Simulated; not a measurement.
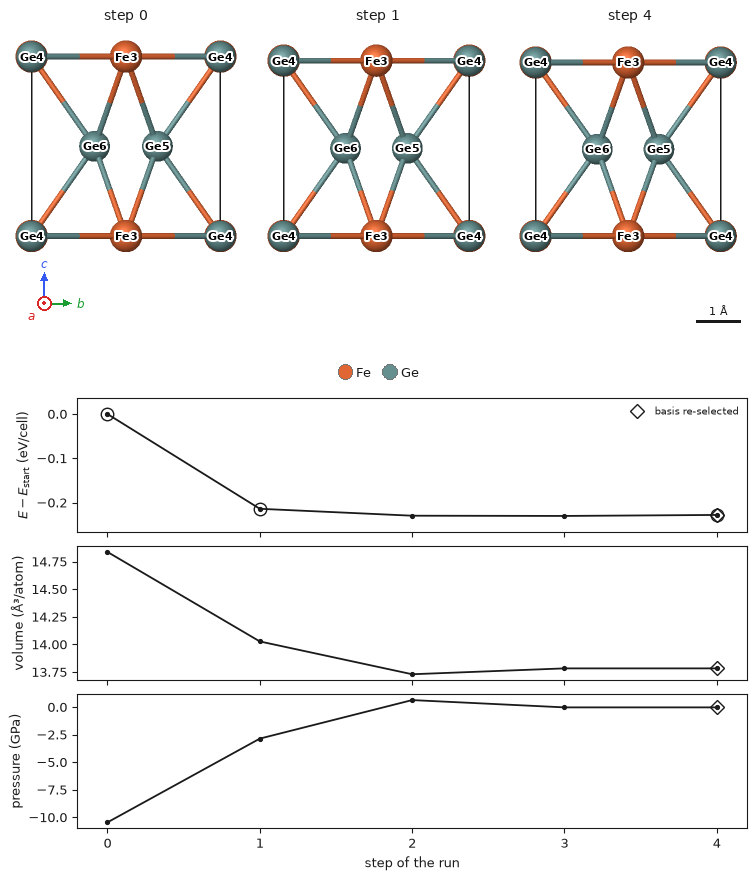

Frames of a relaxation of solid FeGe (set up in P6/mmm) (coarse preliminary run), marked on the history of the run. A ball-and-stick model of the cell of the calculation, seen along the a axis.

Computed with an electronic-structure code, DFT PBEsol, scalar-relativistic, plane waves, PAW. Set-up: plane-wave cutoff 420 eV; k-point mesh 6 × 6 × 6; occupations gaussian; smearing width 0.1 eV; collinear spin; cell and atoms relaxed; force threshold 0.05 eV/Å; at most 80 steps.

What happens along the run?

The atoms keep their places relative to the cell (all moves are under 0.005 Å). The drawn cell changes as follows: a = b 4.998 → 4.899 Å (−2.0 %), c 4.116 → 3.980 Å (−3.3 %); the volume changes by −7.1 %. Some distances before and after: Fe–Ge 2.513 → 2.441 Å, Fe–Fe 2.499 → 2.449 Å, Fe–Ge 2.499 → 2.449 Å. The space group stays P6/mmm (No. 191). After 3 accepted moves (4 points after the start) the energy has fallen by 0.228 eV per cell of the calculation. All forces vanish by symmetry, so only the cell relaxes. Pressure: −10.45 GPa at the start and −0.03 GPa at the end. At 1 point the geometry stayed and the basis and grid were re-selected for the new cell (energy shift of 2.3 meV per cell of the calculation at most each time). Energy changes below include the shifts from bases selected anew. From step 0 to 1: volume −5.5 %, energy −0.214 eV per cell of the calculation. From step 1 to 4: volume −1.7 %, energy −13.9 meV per cell of the calculation.

```json
{"step": "0", "E − E(0), meV/atom": "0.00", "pressure, GPa": "-10.45", "volume, Å³/atom": "14.837", "note": ""}
{"step": "1", "E − E(0), meV/atom": "-35.64", "pressure, GPa": "-2.86", "volume, Å³/atom": "14.027", "note": ""}
{"step": "2", "E − E(0), meV/atom": "-38.23", "pressure, GPa": "0.64", "volume, Å³/atom": "13.730", "note": ""}
{"step": "3", "E − E(0), meV/atom": "-38.33", "pressure, GPa": "-0.02", "volume, Å³/atom": "13.784", "note": ""}
{"step": "4", "E − E(0), meV/atom": "-37.95", "pressure, GPa": "-0.03", "volume, Å³/atom": "13.784", "note": "same geometry, new basis"}
```

Time and hardware: a run of the PBEsol cell relaxation behind this (6 atoms in its input) took 1.9 min (wall time) on one thread of Intel Xeon Platinum 8259CL (Skylake/Cascade Lake), with a peak memory of 0.62 GiB. Launch command: `dft run input.yaml --threads 1 --pin off --max-ram 2560MiB --backend cpu --events-out ev --progress --plain --runs-dir out`. The host was shared, and the program was a development build.
